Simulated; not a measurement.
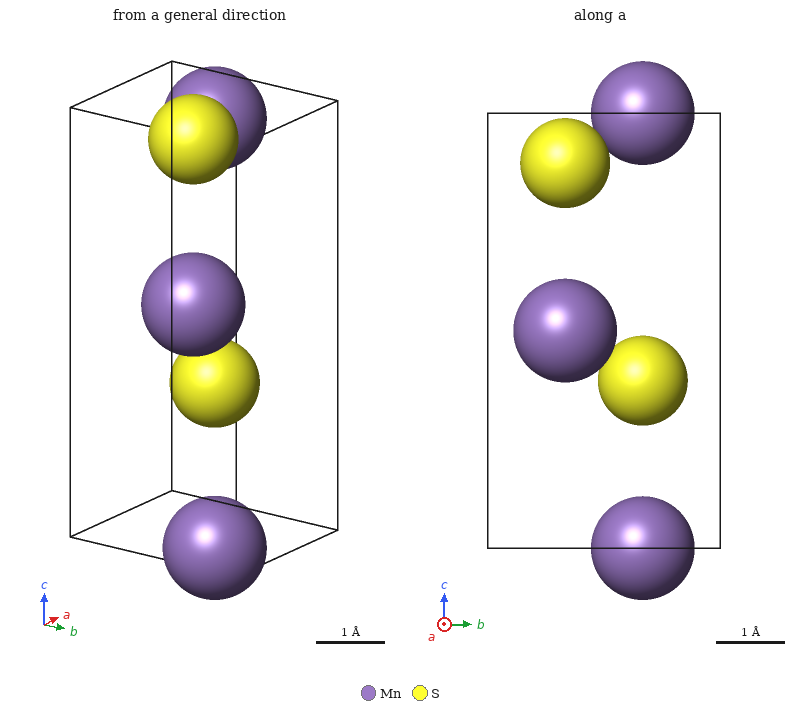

We look at a spheres-only model of the crystal from a general direction and along the a axis. The lines enclose the conventional unit cell; boundary atoms appear with their images.

Cell parameters: a = 3.98 Å, b = 3.98 Å, c = 6.43 Å, α = 90.00°, β = 90.00°, γ = 120.00°.

### Formula?

MnS. The cell holds 2 Mn, 2 S, counting shared atoms by their share.

### Which space group does it belong to?

P6_3mc (No. 186), with Mn on 2b and S on 2b.

### Which known structure type is this?

Wurtzite.

The structure was taken from a structure as deposited in the Crystallography Open Database. Earlier steps of the study may have refined or changed the cell and positions. It went into a calculation with the program.

The run behind this (4 atoms in its input) took 6 s (wall time) on 2 threads (processor not recorded). The program was a development build.
